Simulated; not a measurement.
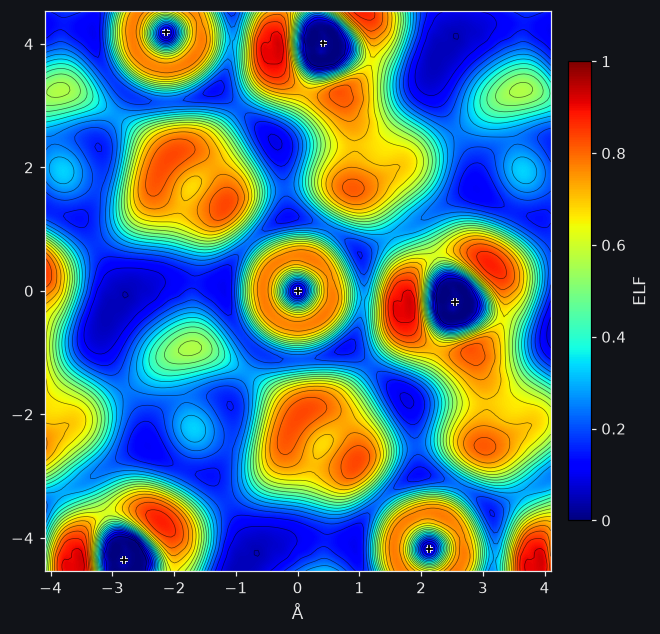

The electron localisation function on a plane through atoms (crosses mark nuclei in the plane).

Level of theory: DFT PBEsol, scalar-relativistic, plane waves, PAW.

Candidates:
A. NbP₂, a = 8.82 Å, b = 3.24 Å, c = 7.49 Å, α = 90.00°, β = 118.94°, γ = 90.00°. Space group C2/m; a cell that goes back to a database of computed crystals (as listed there, or changed since), not necessarily the ambient phase.
B. HfN, a = 4.50 Å, b = 4.50 Å, c = 4.50 Å, α = 90.00°, β = 90.00°, γ = 90.00°. Space group Fm-3m; computed without spin polarisation.

### Which candidate gave the map?

Candidate A: NbP₂ on the (110) plane of the conventional cell, which holds Nb and P. Nb–P (2.56 Å): the ELF peaks at about 0.95 in the valence shell of P, 0.7 Å from its nucleus, and is about 0.50 at the midpoint.

Of two timed runs behind this (PBEsol cell relaxation), the shorter took 10 s of wall time and the longer 90 s, on 1 to 2 threads of AMD EPYC 9R45 (Zen 5) or Intel Xeon Platinum 8488C (Sapphire Rapids). Shared hosts; development build.
